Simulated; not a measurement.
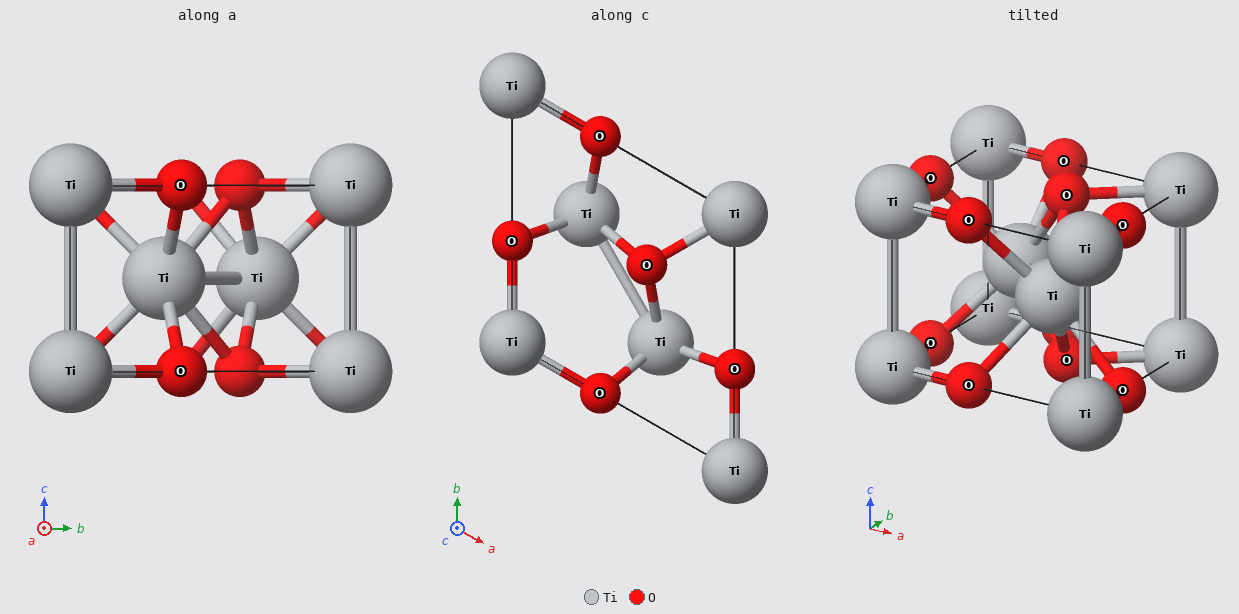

A ball-and-stick rendering, viewed along the a axis, along the c axis and slightly off an axis. The parallelepiped is the conventional unit cell.

Unit-cell dimensions: a = 4.928 Å, b = 4.928 Å, c = 2.838 Å, α = 90.00°, β = 90.00°, γ = 120.00°.

The composition is TiO.

Which space group does it belong to?

P-62m (No. 189), with Ti on 2d, Ti on 1a and O on 3f.

What kind of network do the bonds form?

The bonds build a three-dimensional framework.

The structure comes from a structure listed in the Materials Project. It was relaxed at fixed volume with DFT r2SCAN, scalar-relativistic, plane waves, PAW.

At this level of theory the cell isn't at rest (compressed, at 8 GPa), so its distances can differ from those at equilibrium, the more so the softer the solid.

Time and hardware: a run of the r2SCAN fixed-volume relaxation behind this (6 atoms in its input) took 2.3 min of wall time on one thread of Intel Xeon Platinum 8259CL (Skylake/Cascade Lake). The host was shared, so the time is rough. The program was a development build.
